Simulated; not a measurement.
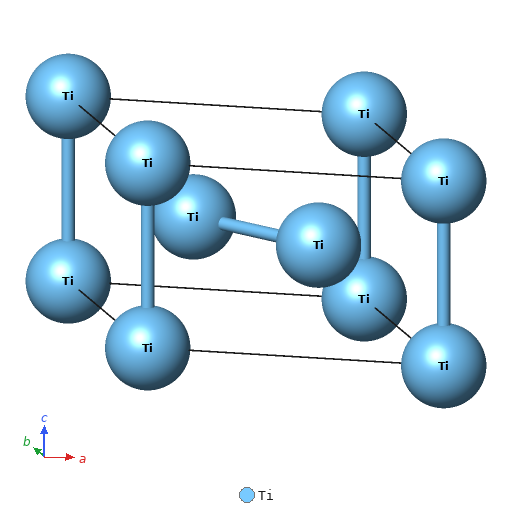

System: Ti, space group P6/mmm (No. 191). The picture shows the cell.

Structure:
```
CELL_PARAMETERS angstrom
4.56802 0.00000 0.00000
-2.28401 3.95602 0.00000
0.00000 0.00000 2.82456
ATOMIC_POSITIONS crystal
Ti 0.00000 0.00000 0.00000
Ti 0.33333 0.66667 0.50000
Ti 0.66667 0.33333 0.50000
```

Computed with an electronic-structure code: one atom of a crystal moved over a plane, all else fixed, by plane-wave density functional theory with PAW datasets, free energies less that of the undisturbed cell. Level: r2SCAN, no spin polarisation.

- wave cutoff: 500 eV
- k mesh: 12×12×16
- occupations: Gaussian
- smearing width: 0.15 eV
- k shift: (0, 0, 0) (mesh steps)
- start: relaxed
- moved atom: 1
- direction 1: (1, 0, 0) (Cartesian unit vector)
- direction 2: (0, 1, 0) (Cartesian unit vector)

What does the calculation give for the map of the energy change over displacement d2 and displacement d1? The grid: displacement d2 −0.2, −0.1, 0, 0.1, 0.2 Å; displacement d1 −0.2, −0.1, 0, 0.1, 0.2 Å.

At the origin the energy is lower than all eight neighbouring grid points, so a minimum lies at or close to the given structure. The energy change is least, 0.0000 eV/cell, at displacement d2 of 0 Å and displacement d1 of 0 Å, and largest, 0.1620 eV/cell, at displacement d2 of −0.2 Å and displacement d1 of −0.2 Å (and at equivalent points).

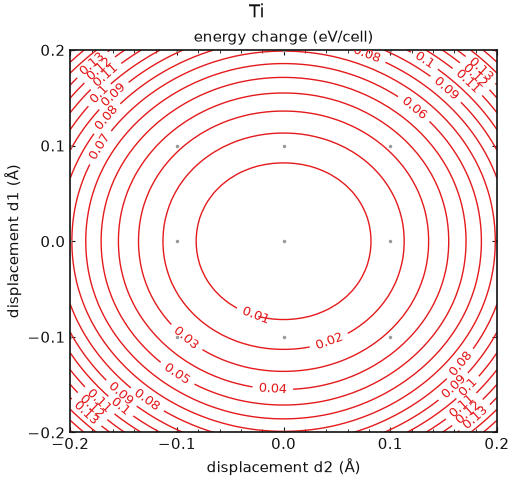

Time and hardware: 9 of the runs behind this (r2SCAN single point; inputs of 3 atoms) needed 15 to 56 s of wall time each (median 26 s), on 1 to 2 threads of Intel Xeon at 2.5 GHz (Skylake/Cascade Lake) or virtual AMD Turin (Zen 5). Launch command of the longest: `dft run input.yaml --threads 1 --pin off --max-ram 2560MiB --backend cpu --events-out ev --progress --plain --runs-dir out`. The hosts were shared, and the program was a development build.
